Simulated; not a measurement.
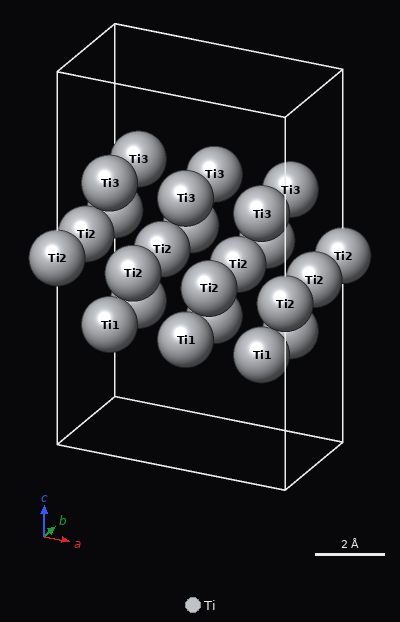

Figure 1. The structure (spheres-only view of the 3 × 2 repeat of the cell, with the vacuum cut short, seen slightly off an axis; atoms are numbered from 1 in the order of the input). An atom can appear more than once, as a periodic image.

## Ti: single-point calculation

- system: Ti (slab, 3 atoms in the cell)
- method: DFT PBEsol, scalar-relativistic, plane waves, PAW, PAW set soft_1, no spin polarisation

The structure derives from an entry of the Crystallography Open Database. Figures and captions count atoms from 1; the log counts them from 0 in places.

**Input**
```yaml
crystal:
  lattice:
    - [2.7797925781, 0.0, 0.0]
    - [-0.926597526, 2.6208135764, 0.0]
    - [0.0, 0.0, 19.7756614792]
  atoms:
    - { symbol: Ti, position: [0.5, 0.5, 0.2022688346] }
    - { symbol: Ti, position: [0.0, 0.0, 0.3106574497] }
    - { symbol: Ti, position: [0.5, 0.5, 0.4184771006] }
basis:
  ecutwfc: 420
kpoints:
  mp_grid: { grid: [10, 10, 1] }
hamiltonian:
  xc: pbesol
  pseudopotentials: { kind: paw, paw: { folder: soft_1 } }
scf:
  occupations: { method: gaussian, width: 0.1 }
output:
  forces: true
  eigenvalues: true
  write_density: true
  write_potential: true
  elf: true
  volumetric_format: npy
efield:
  axis: 3
  dipole_correction: true
  ramp_width: 0.04
```

Run as:
```bash
dft run input.yaml --threads 1 --pin off --max-ram 3072MiB --backend cpu --events-out ev --progress --plain --runs-dir out
```

**Log**
```
Warning: [file] the record states the generating functional pbe (its physics header spells it `PBE`), which answers neither for hamiltonian.xc's functional nor for the pbesol family's — results may be inconsistent (PPs are generated against a specific XC)
Engine: dft, x86_64-unknown-linux-gnu
Pseudopotentials: kind: paw
Pseudopotential: Ti, paw, valence charge 12, recommended cutoff 420 eV (normal), [file]
Functional definition: PBEsol
  exchange = pbesol_x
  correlation = pbesol_c
Crystal: 3 atoms, lattice volume = 144.072 Å³
Basis set: ecut = 420 eV, 2869 PW (Γ), exchange–correlation on 40×40×270 points (8 copies of the dense FFT grid, shifted against one another)
Bands: 22, of which v1, the nominal top of the filled ones, is band 18 counted from 1 (17 counted from 0)
Symmetry: 4 space group operations
Space group: Cmm2 (ITA 35), of the structure as read, at distance tolerance 5.2e-5 Å
k-points: 31 of 100
Non-local potential: Ti, projectors of the file, l = 0: 3, l = 1: 2, l = 2: 3, l = 3: 1
PAW form: soft (Blöchl's): semilocal exchange-correlation on the pseudo side does not see the compensation charge
PAW frozen core: Ti, regenerated for the run's functional, and the local potential with it (the file was generated under x = pbe(κ = 0.804, μ = 0.2195149727645171), c = pbe(β = 0.06672455060314922))
PAW one-centre angular grid: Ti, 590 points (default); XC on 64 Gauss nodes
Initial density: superposition of atomic densities (neutral atoms: chi_scale 0, normalization atom)
Initial wavefunctions: pseudopotential atomic-orbital guess
Functional: x = pbesol(κ = 0.804, μ = 0.12345679012345678), c = pbesol(β = 0.046)
SCF iter   1: F=—  HF=-7424.220719 eV  |F-HF|=—  |Δ(HF+E_count)|=         —  Δρ=6.71e-2  dr2=5.11e1  ethr=3.10e-3  p=-0.000 e·Å  D=-7.15e-7 V/Å  ΔV_dip=0.00 eV  dr2_dipole=2.25e-3  V_vac-E_F(+/−)=8.63/8.63 eV  ⟨swp⟩=8.1  Hψ=3799  notcnv=0
efield: sawtooth ramp at fractional position 0.7904 (placed from the atoms, in the widest stretch of the axis that holds none; the zero of the levels goes with the place), width 0.0400; the density the first Hamiltonian is built on has a dipole p = -0.000 e·Å; the dipole correction subtracts the counter field D = -7.15e-7 V/Å, which shifts the + side's vacuum level by +0.00 eV against the − side's; the planar-averaged density in the ramp window peaks in size at 1.3e-6 e/Å³
preconditioner: auto → LDOS  [metal: Δε(μ)=0.026 eV  Ē_g=3.125 eV  σ=0.100 eV  W_gap=0.14  n_scr=12 (ndim 8)  ℏωp=10.7 eV  f_vac=0.551  D(μ)=2.33/eV (n_scr^D=10)  β→1.0]
SCF iter   2: F=—  HF=-7445.769794 eV  |F-HF|=—  |Δ(HF+E_count)|=    2.15e1  Δρ=1.29e-1  dr2=8.18e2  ethr=3.10e-3  p=0.006 e·Å  D=7.30e-3 V/Å  ΔV_dip=-0.14 eV  dr2_dipole=2.20e-1  V_vac-E_F(+/−)=-3.83/-3.68 eV  ⟨swp⟩=13.6  Hψ=6995  notcnv=0  defer=1  recentre
SCF iter   3: F=—  HF=-7420.815245 eV  |F-HF|=—  |Δ(HF+E_count)|=    2.50e1  Δρ=2.56e-2  dr2=9.43e0  ethr=3.10e-3  p=0.000 e·Å  D=5.64e-4 V/Å  ΔV_dip=-0.01 eV  dr2_dipole=2.06e-5  V_vac-E_F(+/−)=7.30/7.31 eV  ⟨swp⟩=10.2  Hψ=4576  notcnv=0  defer=6
SCF iter   4: F=—  HF=-7420.072045 eV  |F-HF|=—  |Δ(HF+E_count)|=   7.43e-1  Δρ=1.07e-2  dr2=1.91e0  ethr=3.10e-3  p=-0.007 e·Å  D=-9.28e-3 V/Å  ΔV_dip=0.18 eV  dr2_dipole=6.03e-4  V_vac-E_F(+/−)=10.51/10.36 eV  ⟨swp⟩=4.9  Hψ=1734  notcnv=0  defer=5
SCF iter   5: F=—  HF=-7420.006900 eV  |F-HF|=—  |Δ(HF+E_count)|=   6.51e-2  Δρ=6.37e-3  dr2=9.84e-1  ethr=3.10e-3  p=-0.009 e·Å  D=-1.18e-2 V/Å  ΔV_dip=0.23 eV  dr2_dipole=7.99e-5  V_vac-E_F(+/−)=10.97/10.78 eV  ⟨swp⟩=2.7  Hψ=968  notcnv=0
SCF iter   6: F=—  HF=-7419.839873 eV  |F-HF|=—  |Δ(HF+E_count)|=   1.67e-1  Δρ=3.92e-3  dr2=5.19e-1  ethr=2.73e-3  p=-0.008 e·Å  D=-9.77e-3 V/Å  ΔV_dip=0.19 eV  dr2_dipole=2.99e-5  V_vac-E_F(+/−)=9.58/9.43 eV  ⟨swp⟩=1.4  Hψ=727  notcnv=0
SCF iter   7: F=—  HF=-7419.692240 eV  |F-HF|=—  |Δ(HF+E_count)|=   1.48e-1  Δρ=2.07e-3  dr2=1.61e-1  ethr=1.44e-3  p=-0.005 e·Å  D=-5.84e-3 V/Å  ΔV_dip=0.12 eV  dr2_dipole=5.86e-8  V_vac-E_F(+/−)=7.55/7.46 eV  ⟨swp⟩=2.3  Hψ=832  notcnv=0  defer=2
SCF iter   8: F=—  HF=-7419.630336 eV  |F-HF|=—  |Δ(HF+E_count)|=   6.19e-2  Δρ=1.20e-3  dr2=9.08e-3  ethr=4.48e-4  p=-0.000 e·Å  D=-3.98e-4 V/Å  ΔV_dip=0.01 eV  dr2_dipole=8.99e-6  V_vac-E_F(+/−)=5.05/5.05 eV  ⟨swp⟩=2.4  Hψ=913  notcnv=0  defer=1
SCF iter   9: F=—  HF=-7419.652623 eV  |F-HF|=—  |Δ(HF+E_count)|=   2.23e-2  Δρ=1.34e-3  dr2=3.82e-2  ethr=2.52e-5  p=0.003 e·Å  D=3.41e-3 V/Å  ΔV_dip=-0.07 eV  dr2_dipole=1.54e-5  V_vac-E_F(+/−)=2.93/2.99 eV  ⟨swp⟩=4.1  Hψ=1396  notcnv=0  defer=1
SCF iter  10: F=—  HF=-7419.630787 eV  |F-HF|=—  |Δ(HF+E_count)|=   2.18e-2  Δρ=3.11e-4  dr2=4.09e-4  ethr=2.52e-5  p=0.000 e·Å  D=2.65e-4 V/Å  ΔV_dip=-0.01 eV  dr2_dipole=2.03e-5  V_vac-E_F(+/−)=4.50/4.50 eV  ⟨swp⟩=2.7  Hψ=939  notcnv=0  defer=1
SCF iter  11: F=—  HF=-7419.630756 eV  |F-HF|=—  |Δ(HF+E_count)|=   3.06e-5  Δρ=8.96e-5  dr2=2.05e-5  ethr=1.14e-6  p=0.000 e·Å  D=3.83e-5 V/Å  ΔV_dip=-0.00 eV  dr2_dipole=1.59e-7  V_vac-E_F(+/−)=4.51/4.51 eV  ⟨swp⟩=2.5  Hψ=919  notcnv=0  defer=1
SCF iter  12: F=—  HF=-7419.630783 eV  |F-HF|=—  |Δ(HF+E_count)|=   2.62e-5  Δρ=4.51e-5  dr2=8.23e-6  ethr=5.71e-8  p=-0.000 e·Å  D=-3.42e-5 V/Å  ΔV_dip=0.00 eV  dr2_dipole=6.71e-7  V_vac-E_F(+/−)=4.50/4.50 eV  ⟨swp⟩=3.0  Hψ=1126  notcnv=0  defer=1
SCF iter  13: F=—  HF=-7419.630784 eV  |F-HF|=—  |Δ(HF+E_count)|=   1.63e-6  Δρ=1.91e-5  dr2=1.31e-6  ethr=2.29e-8  p=-0.000 e·Å  D=-1.20e-4 V/Å  ΔV_dip=0.00 eV  dr2_dipole=2.95e-8  V_vac-E_F(+/−)=4.50/4.50 eV  ⟨swp⟩=1.9  Hψ=789  notcnv=0  defer=1
SCF iter  14: F=-7419.630785 eV  HF=-7419.630784 eV  |F-HF|=1.40e-7  |Δ(HF+E_count)|=   2.59e-7  Δρ=5.43e-6  dr2=4.20e-8  ethr=2.78e-10  p=-0.000 e·Å  D=-1.66e-4 V/Å  ΔV_dip=0.00 eV  dr2_dipole=1.77e-9  V_vac-E_F(+/−)=4.50/4.50 eV  ⟨swp⟩=19.1  Hψ=7768  notcnv=0
SCF 1 converged in 14 iterations: F = -7419.630785 eV  dr2 = 4.20e-8
  greatest PAW one-centre occupation: 0.999 electrons in one spin orbital (limit 2), on the Ti atom at site 0 (counted from 0), in its partial waves of l = 0
```

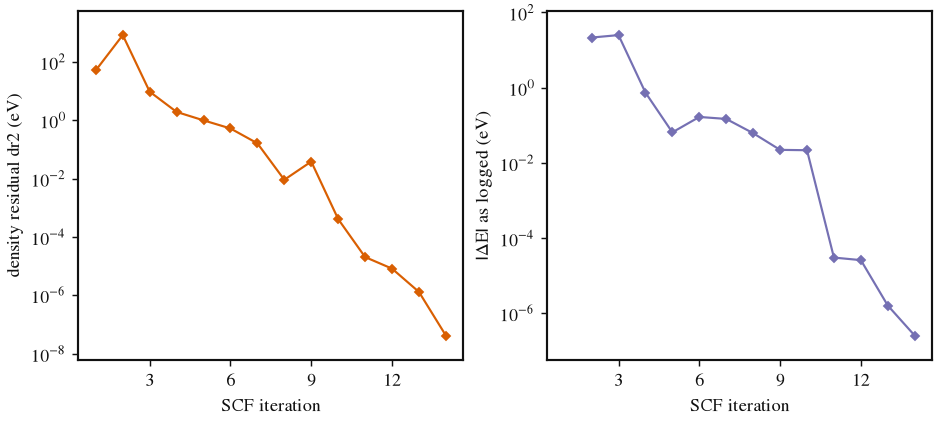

Figure 2. Convergence of the self-consistent field: density residual dr2 and size of the energy change against the SCF iteration. The residual falls unevenly and jumps up by a factor of two or more 2 times on the way down.

```
WARN: The output density's exchange-correlation potential varies sharply where the density is thin. Do not read a vacuum level from v_tot or v_xc, or from such a field of the output density. On a cell that repeats whose density bears no net charge and no dipole along the vacuum's axis use v_es (v_loc + v_h of the components); under efield.dipole_correction with no amplitude use v_es + v_field, which holds any external_charges[].barrier, or the levels of the report's work_function block, which leave it out; under a non-zero efield.amplitude the vacuum is tilted and has no level; on a cell that repeats and bears such a dipole with no correction it is tilted too, and efield.dipole_correction with no amplitude gives each side of its ramp a level where efield: is served; in a cell that repeats whose density bears a net charge (total_charge, or a fill off its count) it is curved and has none; of a slab under crystal.periodic whose density bears no net charge use v_es, which has a level on each side, short of where the two are joined; of another it falls or rises all the way out and has none; of a slab beside external_charges read slab_vacuum_level instead, which it has where they leave it neutral. The grid or the basis barely resolves most such structure, and the values can differ between equally converged runs; as a rule a tighter scf.convergence.dr2_threshold does not remove it. Where the density itself ripples (under the LDA too) a higher basis.ecutwfc lessens it. The files hold the spikes' plane waves up to the density's cutoff. Files: v_tot_of_output_density and the like, and their columns of v_z.tsv (output.write_potential); v_xc_of_output_density and the like, and their columns of v_comp_z.tsv (output.write_potential_components). Measured: with its Gaussian average of σ = 0.25 Å subtracted twice, the exchange-correlation potential is over 0.1 eV at 1714 of the grid points where the equally averaged density (valence and model cores) is under 1e-3 e/Å³, and 1.34 eV at the most among them, at an averaged density of 1.3e-7 e/Å³. The input density's (outcome.potential() and, of a run that writes arrays, v_tot and v_xc) is over 0.1 eV, so measured, at 498 points of its own thin density, 0.211 eV at the most. See output.write_potential in the manual, Limitations
SCF converged after 14 iterations
Free energy (F): -7419.630785 eV
Harris-Foulkes:  -7419.630784 eV  (|F-HF|=1.40e-7)
Internal energy: -7419.587964 eV  (E = F + TS)
E sigma→0 (E₀):  -7419.609374 eV
Entropy (-TS):   -0.042820 eV (-14.273 meV/atom)
Fermi energy:    1.943040 eV
Dipole field:    D = -0.000233 V/Å  (p = -0.000185 e·Å, saw-weighted, corrected)
Work function:   Φ+ = 4.5015 eV   Φ− = 4.4969 eV
Levels:          The Fermi level and band energies are counted from a zero that moves with the ramp; work functions are not
--- Per-component energies (eV) ---
  E_band       = -867.020177
  E_kinetic    = 847.394902
  E_local      = -27515.737387  (includes V_loc(G=0)·N_el)
  E_nonlocal   = 188.279256
  E_hartree    = 13285.331626
  E_xc         = -344.537872
  E_vxc        = -433.358666  (∫ρ·V_xc dr)
  E_paw        = -3053.779111  (= ΣΔE_a)
  E_vpaw       = -524.265685  (= ΣTr[D̂ρ^β])
  E_aug_tail   = -0.000238  (compensation charges beyond the density's cutoff)
  E_efield     = 0.000000  (sawtooth field / dipole correction)
  E_vefield    = 0.000016  (∫n·V_field dr)
  E_ewald      = 9173.042707
  E_core_change = 0.418154  (= ΣΔE_core)
  E_smearing   = -0.042820  (= −TS)
  E_closure    = 0.000000  (closes the sum)
  Σ components = -7419.630785   (vs F -7419.630785, Δ=0.00e0)
--- Forces (eV/Å), atoms counted from 1 ---
  atom   1  Ti     0.00000000    -0.00000000     0.01659669
  atom   2  Ti    -0.00000000     0.00000000    -0.02548300
  atom   3  Ti     0.00000000     0.00000000     0.00879025
  max |Σ_I F_I| component: 9.61e-5 eV/Å
--- Band table (eV; the first three rows and the last of 31) ---
  k-point 0: bands = ["-54.3728", "-54.3551", "-53.8827", "-30.9876", "-30.7987", "-30.4962", "-30.4583", "-30.3243", "-30.3174", "-30.0949", "-29.9675", "-29.9394", "-3.4650", "-2.0528", "-0.8805", "1.4912", "1.8403", "1.9585", "1.9934", "2.8970", "3.0948", "3.1310"]
  k-point 1: bands = ["-54.3636", "-54.3472", "-53.8763", "-30.9699", "-30.8029", "-30.5231", "-30.5039", "-30.3516", "-30.3445", "-30.0857", "-30.0066", "-29.9539", "-3.2031", "-1.8039", "-0.6435", "1.5006", "1.8461", "1.9681", "1.9971", "2.8465", "2.9947", "3.0755"]
  k-point 2: bands = ["-54.3396", "-54.3262", "-53.8594", "-30.9258", "-30.8199", "-30.6403", "-30.6260", "-30.3893", "-30.3818", "-30.1318", "-30.0753", "-29.9598", "-2.4794", "-1.1540", "-0.0285", "1.3875", "1.8561", "1.9008", "1.9640", "2.4053", "2.5379", "3.4274"]
  k-point 30: bands = ["-54.2261", "-54.2146", "-53.7495", "-31.0346", "-30.9952", "-30.7826", "-30.7774", "-30.7326", "-30.6749", "-30.5780", "-30.2320", "-30.0557", "-0.3147", "-0.1591", "-0.0494", "0.2477", "1.0768", "1.7356", "3.2415", "3.2554", "3.9749", "4.3189"]
```

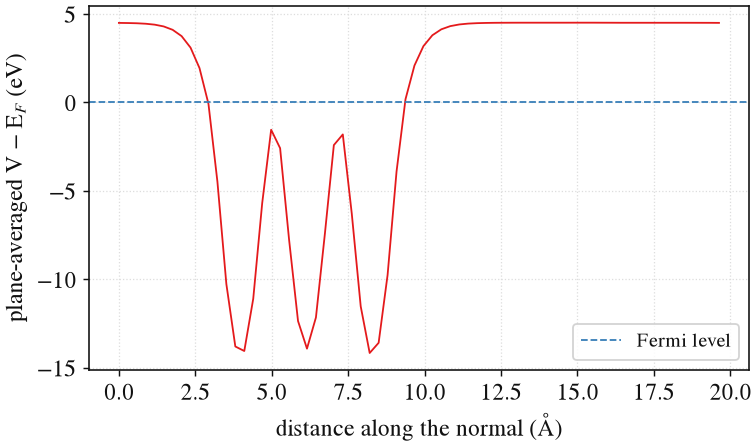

Figure 3. Plane average of the electrostatic potential energy of an electron across the cell, from the Fermi level. The vacuum level lies 4.50 eV above the Fermi level.

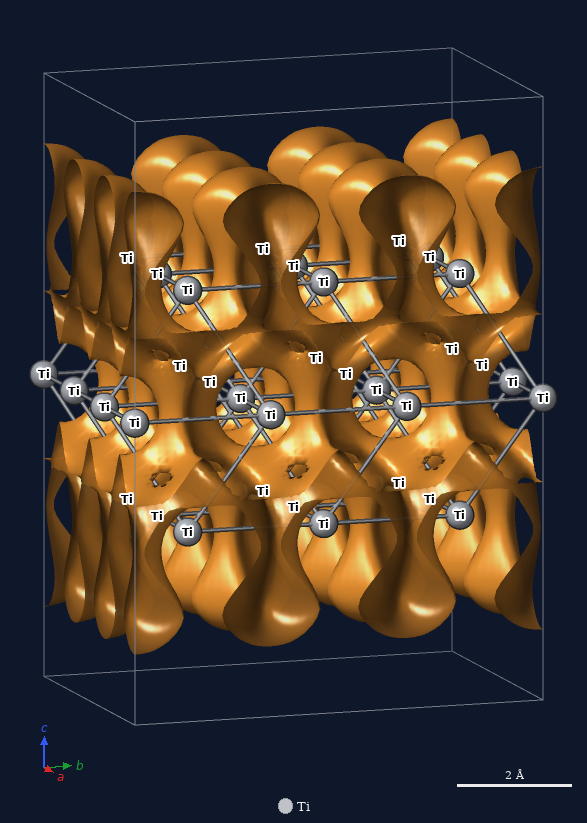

Figure 4. Isosurface of the ELF at 0.45 (orange), seen slightly off an axis. Core shells and regions of very low density are left out. Sticks mark near contacts. The ELF exceeds this value in sheets that run through the cell in two directions, counted in one cell of 3 atoms. Profiles from the grid: Ti–Ti (2.67 Å): the ELF is about 0.20 at the midpoint (no localised pair between them). Ti–Ti (2.78 Å): the ELF is about 0.20 at the midpoint (no localised pair between them). The plotted fields are those of the smooth pseudo-waves, so they aren't physical inside the PAW spheres.

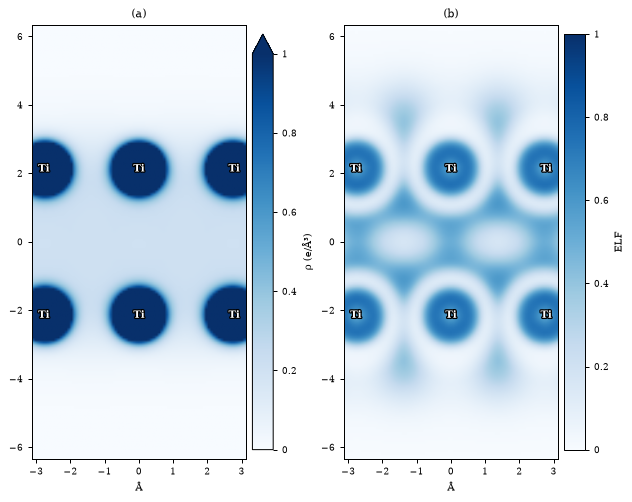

Figure 5. (a) valence pseudo-density; (b) electron localisation function on the (100) plane of the calculation cell, a cut from vacuum to vacuum. Ti–Ti (2.78 Å): ρ is about 0.21 e/Å³ halfway; the ELF is about 0.20 at the midpoint; no localised pair between them. The density dies away to nearly zero in the vacuum. The strong features right at Ti lie inside the PAW spheres (semicore, d or f shells) and say nothing about bonding.

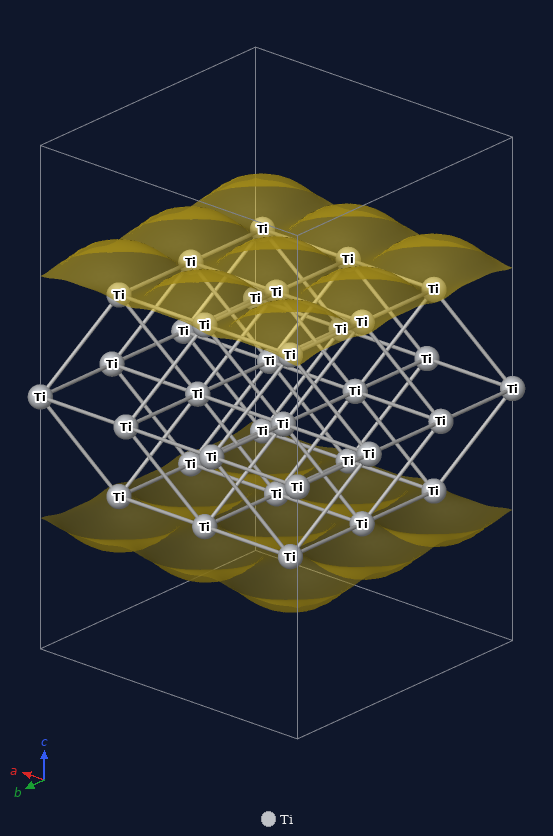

Figure 6. Isosurface of the valence electron density at 0.15 e/Å³ (yellow), seen at an oblique angle. Sticks mark near contacts. At this value the density is joined into sheets; it holds about 95 % of the electrons treated as valence (semicore included). On the grid the lowest density along these lines, outside the cores, is 0.24 e/Å³ (Ti–Ti, 2.67 Å) and 0.21 e/Å³ (Ti–Ti, 2.78 Å).

**Results in brief**

| quantity | value |
| --- | --- |
| outcome | converged |
| electrons treated | 36 |
| free energy | −7419.6308 eV |
| work function, top face | 4.50 eV |
| work function, bottom face | 4.50 eV |
| Fermi energy | 1.943 eV |
| gap on the k-point mesh | none (metallic) |
| work function (upper face) | 4.50 eV |
| largest force (length of the vector) | 0.025 eV/Å |
| hardware | 1 thread of Intel Xeon @ 2.50GHz (Skylake/Cascade Lake), 32 GiB of memory available, shared host |
| wall time | 19 s |
| peak memory | 0.44 GiB |

**Notes**

Notes on the run: the PAW datasets were made with another functional; the exchange-correlation potential is rough where the density is thin.
